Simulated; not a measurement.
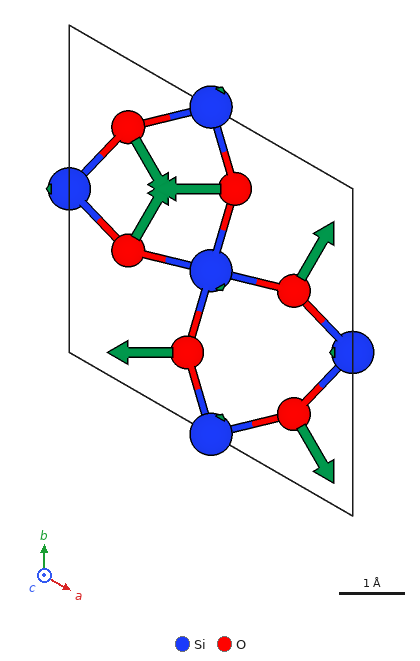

One vibrational mode of a crystal of SiO2 at the zone centre. Displacements are drawn as green arrows; their common scale and sign are arbitrary. A ball-and-stick model of the cell of the calculation, seen along the c axis.

Theory: DFT PBEsol, scalar-relativistic, plane waves, PAW.

Input
```yaml
crystal:
  lattice:
    - [5.0802226892, 0.0, 0.0]
    - [-2.5401113446, 4.3996019058, 0.0]
    - [0.0, 0.0, 5.5583698988]
  atoms:
    - { symbol: Si, position: [0.0, 0.5, 0.3333333333] }
    - { symbol: Si, position: [0.5, 0.5, 0.6666666667] }
    - { symbol: Si, position: [0.5, 0.0, 0.0] }
    - { symbol: O, position: [0.5845091951, 0.7922545976, 0.8333333333] }
    - { symbol: O, position: [0.7922545976, 0.5845091951, 0.5] }
    - { symbol: O, position: [0.7922545976, 0.2077454024, 0.1666666667] }
    - { symbol: O, position: [0.4154908049, 0.2077454024, 0.8333333333] }
    - { symbol: O, position: [0.2077454024, 0.4154908049, 0.5] }
    - { symbol: O, position: [0.2077454024, 0.7922545976, 0.1666666667] }
basis:
  ecutwfc: 420
kpoints:
  mp_grid: { grid: [6, 6, 4] }
hamiltonian:
  xc: pbesol
scf:
  occupations: { method: fixed }
output:
  eigenvalues: true
phonons:
  method: dfpt
  dielectric: true
  rigid_motions: translations
  eigenvectors: true
  qmesh: [3, 3, 2]
  temperatures: { t_max: 1000, t_step: 100 }
  qpath:
    path:
      - [[0.0, 0.0, 0.0], [0.5, 0.0, 0.0], [0.33333333, 0.33333333, 0.0], [0.0, 0.0, 0.0], [0.0, 0.0, 0.5], [0.5, 0.0, 0.5], [0.33333333, 0.33333333, 0.5], [0.0, 0.0, 0.5]]
      - [[0.5, 0.0, 0.5], [0.5, 0.0, 0.0]]
      - [[0.33333333, 0.33333333, 0.5], [0.33333333, 0.33333333, 0.0]]
    npoints: 8
```

Launched with:
```bash
dft run input.yaml --threads 4 --pin off --max-ram 12288MiB --backend cpu --events-out ev --progress --plain --runs-dir out
```

Frequencies are those without the non-analytic (LO–TO) term.

Question: Describe the mode and give its frequency.

Answer: This is the B₂ mode at 387 cm⁻¹, optical level 6 of 16, counted from below (1 lower level is imaginary, so the structure is unstable), silent by symmetry (neither infrared- nor Raman-active). Atoms of one kind move against one another, with no net shift of any sublattice; it mainly bends the O–Si bonds; the kinetic energy is shared as O 99 %, Si 1 %.

The PBEsol phonon run behind this needed 8.3 min (wall time) on 4 threads of Arm Neoverse V2, with a peak memory of 1.5 GiB. The host was shared with other jobs. The program was a development build.
